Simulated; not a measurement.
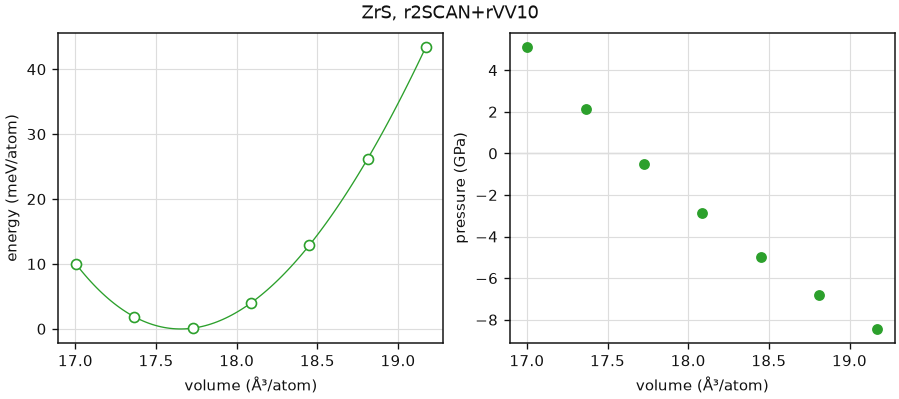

The plot gives the computed energy and pressure against volume for ZrS, space group Fm-3m (No. 225).

Cell as given: a = 3.712 Å, b = 3.712 Å, c = 3.712 Å, α = 60.00°, β = 60.00°, γ = 60.00°; 2 atoms.

Method: plane-wave DFT, no spin polarisation; energies at scaled volumes of the given cell, shape and fractions fixed, counted from the fit's minimum, third-order Birch-Murnaghan fit. Level: r2SCAN with rVV10. Hubbard U: Zr d 4.5 eV.

- k mesh: 9×9×9
- occupations: Fermi–Dirac
- smearing width: 0.05 eV
- potentials: built-in PAW
- wave cutoff: 500 eV
- density cutoff: 2500 eV

Give the values behind the plot as a table.

```csv
volume (Å³/atom),energy (meV/atom),pressure (GPa)
17.00,10.04,5.13
17.36,1.90,2.14
17.73,0.12,-0.51
18.09,3.99,-2.87
18.45,12.88,-4.96
18.81,26.22,-6.81
19.17,43.46,-8.44
```

Run time: the run behind this (2 atoms in its input) took 33 s of wall time on one thread of Intel Xeon Platinum 8581C (Emerald Rapids). The host was shared with other jobs. The program was a development build.
